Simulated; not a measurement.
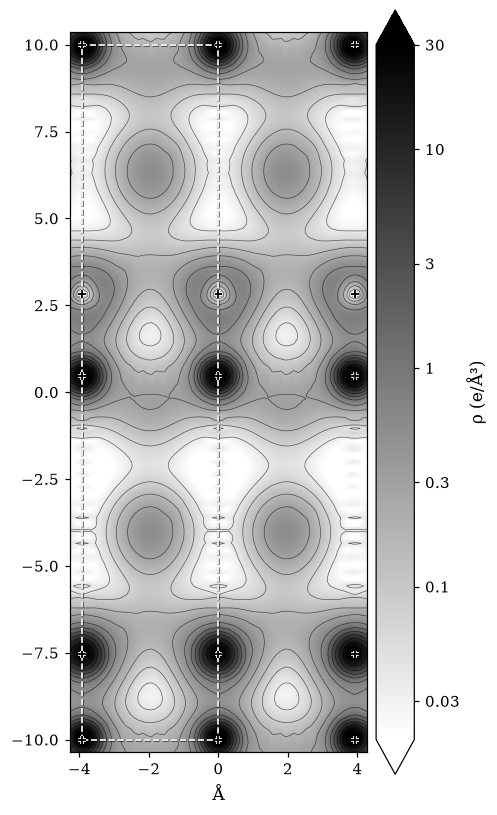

The valence charge density (pseudo) on a plane through atoms (crosses mark nuclei in the plane).

These are results of DFT r2SCAN, scalar-relativistic, plane waves, PAW, not measurements.

Candidates:
A. Ga$_{2}$AsP, a = 3.93 Å, b = 3.93 Å, c = 20.00 Å, α = 90.00°, β = 90.00°, γ = 120.00°. Space group P3m1; a cell that goes back to a database of computed crystals (as listed there, or changed since), not necessarily the ambient phase; not relaxed (largest force 1.3 eV/Å).
B. Hf$_{2}$S, a = 3.37 Å, b = 3.37 Å, c = 11.72 Å, α = 90.00°, β = 90.00°, γ = 120.00°. Space group P6₃/mmc; a cell that goes back to a database of computed crystals (as listed there, or changed since), not necessarily the ambient phase.

**Which candidate gave the map?**

Candidate A: Ga$_{2}$AsP on the (100) plane of the conventional cell, which holds Ga, P and As. Ga–P (2.36 Å): ρ is about 0.54 e/Å³ halfway. Ga–As (2.45 Å): the density is about 0.53 e/Å³ at the midpoint, with its minimum of 0.44 e/Å³ about 1.1 Å from Ga.

Of two timed runs behind this (r2SCAN single point; inputs of 6 to 12 atoms), the shorter needed 18 s of wall time and the longer 43 s, on 1 to 2 threads of AMD EPYC 9R45 (Zen 5) or Intel Xeon Platinum 8488C (Sapphire Rapids). The hosts were shared, so the times are rough. The program was a development build.
